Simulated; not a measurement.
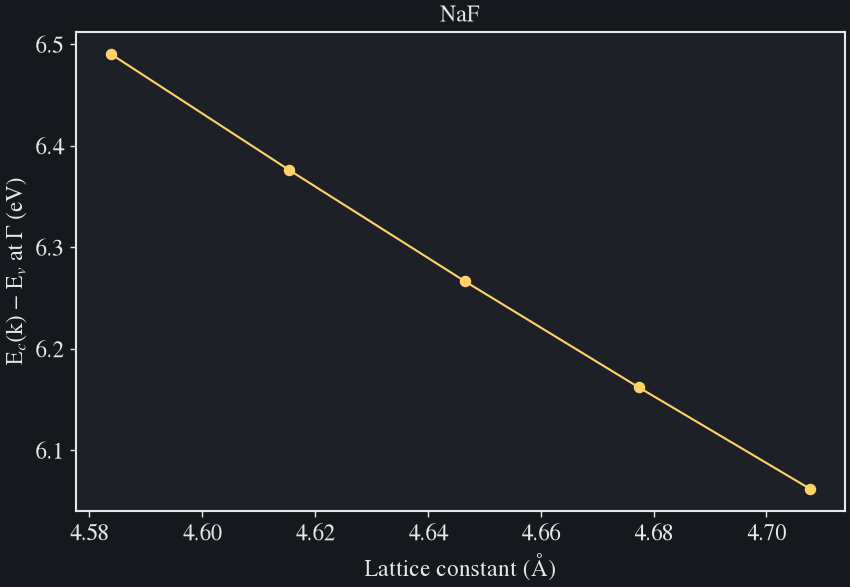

Lowest conduction level at Γ, counted from the valence-band top at Γ.

System: rocksalt NaF, space group Fm-3m, 2 atoms in the primitive cell. The cell is scaled uniformly. Computed with an electronic-structure code: PBE, all-electron LAPW, no spin polarisation, no spin-orbit coupling, 11×11×11 k mesh.

Q: How does this level move from a = 4.584 Å to a = 4.708 Å?

A: Γ falls by 0.43 eV.

Q: What is the deformation potential dE/d ln V?

A: A straight line against ln V has a slope of −5.4 eV at Γ.

The values:
| cell | Γ (eV) | pressure (GPa) |
| --- | --- | --- |
| a = 4.584 Å | 6.49 | 4.1 |
| a = 4.615 Å | 6.38 | 2.8 |
| a = 4.647 Å | 6.27 | 1.7 |
| a = 4.677 Å | 6.16 | 0.7 |
| a = 4.708 Å | 6.06 | −0.2 |

LDA, GGA and most meta-GGA functionals understate gaps. A mesh with an odd division misses points of the zone boundary, where a smaller gap can lie.

Cost: 5 timed runs behind this (inputs of 2 atoms) needed 4.6 to 8 s of wall time each (median 4.9 s), on one thread (processor not recorded). The program was a development build.
